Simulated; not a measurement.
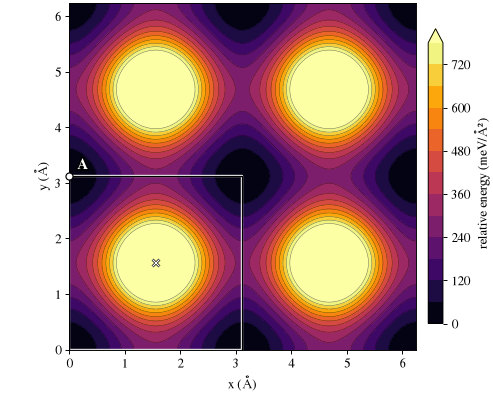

Al2Ru (I4/mmm, No. 139; 9 atoms in the cell). Gamma surface: rigid slide across a plane, one fault a cell; the plane is (0 0 1) of the conventional cell, and the faces at the cut hold Al and Al. Places are given modulo a cell vector. The map is drawn in real space over the plane of the slide. Nothing is relaxed (rigid halves, spacing across the cut fixed). Grid: 12 × 12 points; 27 points were computed and 116 follow by symmetry. At 1 point there is no value (left out of the scan, as a rule where atoms come close). Energies are in meV/Å², from the lowest grid point. Theory: DFT PBEsol, scalar-relativistic, plane waves, PAW. Settings: cutoff 420 eV, k-mesh 12×12×3 in the order of the run's cell vectors, gaussian smearing 0.15 eV, no spin polarisation.

Drawn: filled contours, crosses at grid points without a value, the outline of one cell of the 2 × 2 shown, one colour for all values above the top of the scale, the point A. Between grid points the surface is interpolated.

Q: Find the lowest pass out of the well at A.

A: The easiest path leads from the well at (0/12, 0/12) of the cell vectors to its copy one period on. Its highest point lies about 290 meV/Å² above the bottom of the first well on the interpolated surface, at (6/12, 0/12) of the cell vectors. The start is the relaxed structure and all else is held, so a fully relaxed path at this level can only be lower.

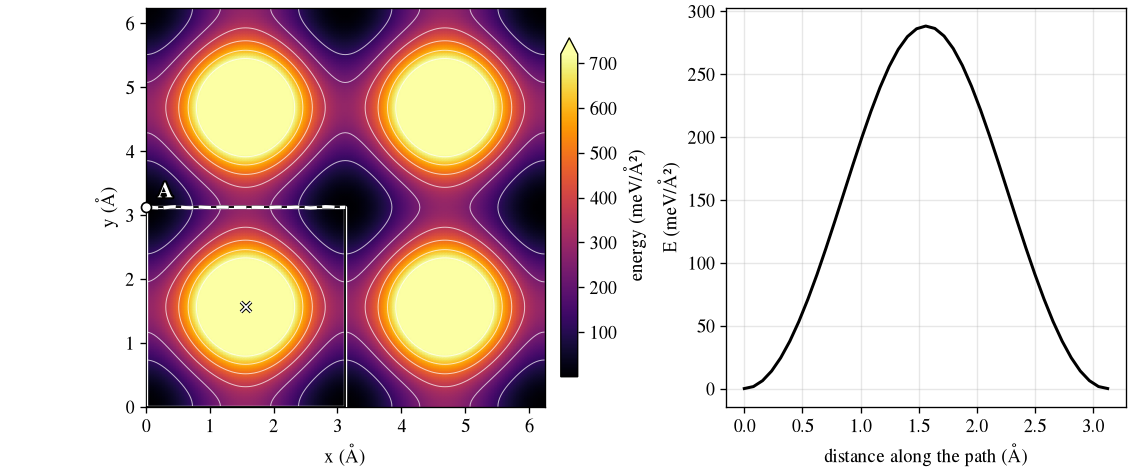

In the figure: a smooth colour map with a few white contour lines, crosses at grid points without a value, a line along the lowest path, the outline of one cell of the 2 × 2 shown, one colour for all values above the top of the scale, the energy along the path at the right. Between grid points the surface is interpolated.

PAW datasets: the set soft_1.

The run behind this (9 atoms in its input) needed 5.8 min of wall time on 4 threads of Arm Neoverse V2. The command was `dft run input.yaml --threads 4 --pin off --max-ram 8192MiB --backend cpu --events-out ev --progress --plain --runs-dir out`. The host was shared, so the time is rough. The program was a development build.
